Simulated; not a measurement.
## What a change does: single-point calculation on YCu

System: YCu (2 atoms in the cell).
Method of run 1: DFT PBEsol, scalar-relativistic, plane waves, PAW, no spin polarisation.

The structure derives from a Materials Project entry. Text and figures count atoms from 1; the logs count them from 0 in places.

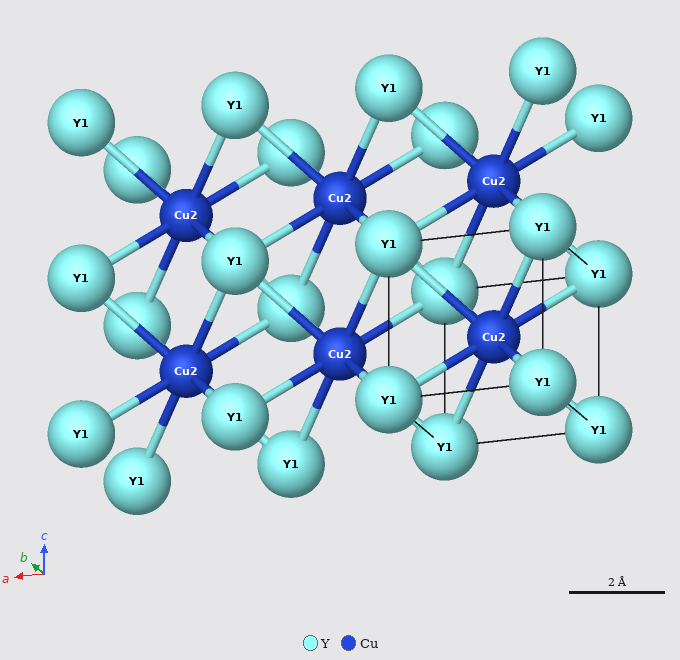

**Figure 1.** The structure (ball-and-stick view of the cell of the calculation, repeated 3 × 1 × 2, seen at an oblique angle; atoms are numbered from 1 in the order of the input).

### Input file, run 1
```yaml
crystal:
  lattice:
    - [3.45811539, 0.0, 0.0]
    - [0.0, 3.45811539, 0.0]
    - [0.0, 0.0, 3.45811539]
  atoms:
    - { symbol: "Y", position: [0.0, 0.0, 0.0] }
    - { symbol: Cu, position: [0.5, 0.5, 0.5] }
basis:
  ecutwfc: 420
kpoints:
  mp_grid: { grid: [16, 16, 16] }
hamiltonian:
  xc: pbesol
scf:
  occupations: { method: gaussian, width: 0.15 }
output:
  forces: true
  stress: true
  eigenvalues: true
```

Hardware: 1 thread of an x86-64 CPU, shared host.

### Output, shortened to warnings, some set-up lines, iterations and results (run 1)
```
Basis set: ecut = 420 eV, 799 PW (Γ), exchange–correlation on 48×48×48 points (8 copies of the dense FFT grid, shifted against one another)
Symmetry: 48 space group operations
k-points: 165 of 4096
Initial density: superposition of atomic densities (neutral atoms: chi_scale 0, normalization atom), corrected by the library's trained network
[...]
SCF iter   1: F=—  HF=-10384.302019 eV  |F-HF|=—  |Δ(HF+E_count)|=         —  Δρ=1.44e-2  dr2=5.21e-2  ethr=1.77e-3  ⟨swp⟩=5.1  Hψ=12766  notcnv=0
SCF iter   2: F=—  HF=-10384.294900 eV  |F-HF|=—  |Δ(HF+E_count)|=   7.12e-3  Δρ=1.40e-3  dr2=6.62e-4  ethr=1.74e-4  ⟨swp⟩=2.0  Hψ=5395  notcnv=0
SCF iter   3: F=—  HF=-10384.294519 eV  |F-HF|=—  |Δ(HF+E_count)|=   3.82e-4  Δρ=1.53e-3  dr2=8.28e-4  ethr=2.21e-6  ⟨swp⟩=2.3  Hψ=5165  notcnv=0
SCF iter   4: F=—  HF=-10384.294295 eV  |F-HF|=—  |Δ(HF+E_count)|=   2.24e-4  Δρ=1.96e-4  dr2=1.49e-5  ethr=2.21e-6  ⟨swp⟩=2.0  Hψ=3911  notcnv=0
SCF iter   5: F=—  HF=-10384.294291 eV  |F-HF|=—  |Δ(HF+E_count)|=   3.49e-6  Δρ=5.47e-5  dr2=1.08e-6  ethr=4.95e-8  ⟨swp⟩=2.0  Hψ=5395  notcnv=0
SCF iter   6: F=-10384.294292 eV  HF=-10384.294292 eV  |F-HF|=2.31e-8  |Δ(HF+E_count)|=   2.30e-7  Δρ=1.21e-5  dr2=7.55e-8  ethr=3.33e-10  ⟨swp⟩=5.0  Hψ=13199  notcnv=0
SCF 1 converged in 6 iterations: F = -10384.294292 eV  dr2 = 7.55e-8
SCF converged after 6 iterations
Free energy (F): -10384.294292 eV
Harris-Foulkes:  -10384.294292 eV  (|F-HF|=2.31e-8)
Internal energy: -10384.281404 eV  (E = F + TS)
E sigma→0 (E₀):  -10384.287848 eV
Entropy (-TS):   -0.012888 eV (-6.444 meV/atom)
Fermi energy:    12.305482 eV
--- Per-component energies (eV) ---
  E_band       = -536.210680
  E_kinetic    = 605.295417
  E_local      = -5685.227054  (includes V_loc(G=0)·N_el)
  E_nonlocal   = 440.325978
  E_hartree    = 2458.975704
  E_xc         = -260.811391
  E_vxc        = -313.630478  (∫ρ·V_xc dr)
  E_paw        = -4397.980484  (= ΣΔE_a)
  E_vpaw       = -500.940795  (= ΣTr[D̂ρ^β])
  E_aug_tail   = 0.000242  (compensation charges beyond the density's cutoff)
  E_ewald      = -3545.214791
  E_core_change = 0.354975  (= ΣΔE_core)
  E_smearing   = -0.012888  (= −TS)
  E_closure    = -0.000000  (closes the sum)
  Σ components = -10384.294292   (vs F -10384.294292, Δ=0.00e0)
--- Forces (eV/Å), atoms counted from 1 ---
  atom   1  Y     -0.00000000     0.00000000     0.00000000
  atom   2  Cu     0.00000000    -0.00000000     0.00000000
  max |Σ_I F_I| component: 1.16e-28 eV/Å
--- Stress (GPa, compression-positive) ---
       -2.176375      -0.000000      -0.000000
       -0.000000      -2.176375       0.000000
       -0.000000       0.000000      -2.176375
  P = ⅓ Tr σ = -2.1764 GPa (-21.764 kbar)
```

The input of run 2 differs as follows (lines with − go, lines with + come):
```diff
-  mp_grid: { grid: [16, 16, 16] }
+  mp_grid: { grid: [14, 14, 14] }
```

What does this change do to the results?

The free energy of run 2 is 0.8 meV per atom higher, which measures how much it depends on this numerical setting. The number of SCF iterations is the same. The irreducible k-points go from 165 to 120.

### Output, shortened to warnings, some set-up lines, iterations and results (run 2)
```
Basis set: ecut = 420 eV, 799 PW (Γ), exchange–correlation on 48×48×48 points (8 copies of the dense FFT grid, shifted against one another)
Symmetry: 48 space group operations
k-points: 120 of 2744
Initial density: superposition of atomic densities (neutral atoms: chi_scale 0, normalization atom), corrected by the library's trained network
[...]
SCF iter   1: F=—  HF=-10384.300241 eV  |F-HF|=—  |Δ(HF+E_count)|=         —  Δρ=1.42e-2  dr2=5.08e-2  ethr=1.77e-3  ⟨swp⟩=5.2  Hψ=9299  notcnv=0
SCF iter   2: F=—  HF=-10384.293352 eV  |F-HF|=—  |Δ(HF+E_count)|=   6.89e-3  Δρ=1.42e-3  dr2=6.81e-4  ethr=1.69e-4  ⟨swp⟩=2.0  Hψ=3920  notcnv=0
SCF iter   3: F=—  HF=-10384.292991 eV  |F-HF|=—  |Δ(HF+E_count)|=   3.61e-4  Δρ=1.53e-3  dr2=8.28e-4  ethr=2.27e-6  ⟨swp⟩=2.3  Hψ=3659  notcnv=0
SCF iter   4: F=—  HF=-10384.292778 eV  |F-HF|=—  |Δ(HF+E_count)|=   2.14e-4  Δρ=2.05e-4  dr2=1.68e-5  ethr=2.27e-6  ⟨swp⟩=2.0  Hψ=2819  notcnv=0
SCF iter   5: F=—  HF=-10384.292773 eV  |F-HF|=—  |Δ(HF+E_count)|=   4.89e-6  Δρ=5.89e-5  dr2=1.27e-6  ethr=5.59e-8  ⟨swp⟩=2.0  Hψ=3104  notcnv=0
SCF iter   6: F=-10384.292773 eV  HF=-10384.292773 eV  |F-HF|=2.94e-8  |Δ(HF+E_count)|=   3.79e-7  Δρ=1.26e-5  dr2=8.33e-8  ethr=3.33e-10  ⟨swp⟩=5.0  Hψ=9618  notcnv=0
SCF 1 converged in 6 iterations: F = -10384.292773 eV  dr2 = 8.33e-8
SCF converged after 6 iterations
Free energy (F): -10384.292773 eV
Harris-Foulkes:  -10384.292773 eV  (|F-HF|=2.94e-8)
Internal energy: -10384.279171 eV  (E = F + TS)
E sigma→0 (E₀):  -10384.285972 eV
Entropy (-TS):   -0.013602 eV (-6.801 meV/atom)
Fermi energy:    12.290745 eV
--- Per-component energies (eV) ---
  E_band       = -536.156825
  E_kinetic    = 605.314510
  E_local      = -5685.319221  (includes V_loc(G=0)·N_el)
  E_nonlocal   = 440.352860
  E_hartree    = 2459.046403
  E_xc         = -260.810553
  E_vxc        = -313.629309  (∫ρ·V_xc dr)
  E_paw        = -4398.003596  (= ΣΔE_a)
  E_vpaw       = -500.983190  (= ΣTr[D̂ρ^β])
  E_aug_tail   = 0.000242  (compensation charges beyond the density's cutoff)
  E_ewald      = -3545.214791
  E_core_change = 0.354975  (= ΣΔE_core)
  E_smearing   = -0.013602  (= −TS)
  E_closure    = 0.000000  (closes the sum)
  Σ components = -10384.292773   (vs F -10384.292773, Δ=0.00e0)
--- Forces (eV/Å), atoms counted from 1 ---
  atom   1  Y      0.00000000     0.00000000     0.00000000
  atom   2  Cu     0.00000000    -0.00000000     0.00000000
  max |Σ_I F_I| component: 1.18e-28 eV/Å
--- Stress (GPa, compression-positive) ---
       -2.118646       0.000000       0.000000
        0.000000      -2.118646       0.000000
        0.000000       0.000000      -2.118646
  P = ⅓ Tr σ = -2.1186 GPa (-21.186 kbar)
```

### The two runs side by side

| quantity | run 1 | run 2 |
| --- | --- | --- |
| outcome | converged | converged |
| free energy per atom (eV) | −5192.1471 | −5192.1464 |
| energy per atom, smearing taken to zero (eV) | −5192.1439 | −5192.1430 |
| gap on the mesh (eV) | 0.00 | 0.00 |
| pressure (GPa) | −2.18 | −2.12 |
| largest force (eV/Å) | 0.000 | 0.000 |
| SCF iterations | 6 | 6 |
| irreducible k-points | 165 | 120 |
| plane waves at Γ | 799 | 799 |
| wall time (shared host) | 5.1 s | 3.5 s |
